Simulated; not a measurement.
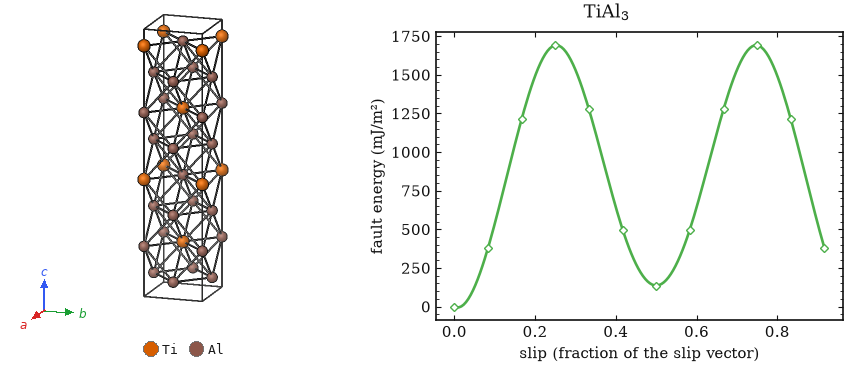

The figure shows the fault energy against slip for TiAl₃, space group I4/mmm (No. 139). The cell is drawn beside the plot.

The given structure:
```
CELL_PARAMETERS angstrom
-3.81555 0.00000 0.00000
0.00000 -3.81555 0.00000
0.00000 0.00000 17.10799
ATOMIC_POSITIONS crystal
Ti 0.00000 0.00000 0.93750
Ti 0.50000 0.50000 0.68750
Ti 0.00000 0.00000 0.43750
Ti 0.50000 0.50000 0.18750
Al 0.00000 0.00000 0.18750
Al 0.50000 0.50000 0.93750
Al 0.00000 0.00000 0.68750
Al 0.50000 0.50000 0.43750
Al 0.50000 0.00000 0.31250
Al 0.00000 0.50000 0.06250
Al 0.50000 0.00000 0.81250
Al 0.00000 0.50000 0.56250
Al 0.00000 0.50000 0.31250
Al 0.50000 0.00000 0.06250
Al 0.00000 0.50000 0.81250
Al 0.50000 0.00000 0.56250
```

Computed with an electronic-structure code: rigid slide of a crystal across a plane by tilting cell vector c, one fault a cell, unrelaxed, by plane-wave density functional theory with PAW datasets, free energies less that of the undisturbed cell; scalar-relativistic. Level: PBEsol, no spin polarisation.

| setting | value |
| --- | --- |
| wave cutoff | 420 eV |
| k mesh | 12×12×3 |
| occupations | Gaussian |
| smearing width | 0.15 eV |
| k shift | (0, 0, 0) (mesh steps) |
| start | relaxed |
| height of the cut | 0 (fraction of cell vector c) |
| slip vector | (1, -1) (multiples of cell vectors a and b) |

The points at slip 0.5833, 0.6667, 0.75, 0.8333 and 0.9167 follow from computed ones by symmetry.

From this curve and the settings, what does the calculation give for the shear traction at the same points?

The shear traction goes from 0.00 GPa at slip 0.0000 to −15.71 GPa at 0.9167, not monotonically, with a high of 18.19 GPa at 0.1667 and a low of −18.19 GPa at 0.8333.

```csv
slip (fraction of the slip vector),shear traction (GPa)
0.0000,0.00
0.0833,15.71
0.1667,18.19
0.2500,0.53
0.3333,-16.49
0.4167,-14.94
0.5000,0.00
0.5833,14.94
0.6667,16.49
0.7500,-0.53
0.8333,-18.19
0.9167,-15.71
```

Run times: 7 of the runs behind this (PBEsol single point; inputs of 16 atoms) took 14 to 43 s of wall time each (median 34 s), on 2 threads of AMD EPYC 9R45 (Zen 5). Launch command: `dft run input.yaml --threads 2 --pin off --max-ram 5120MiB --backend cpu --events-out ev --progress --plain --runs-dir out`. The hosts were shared with other jobs. The program was a development build.
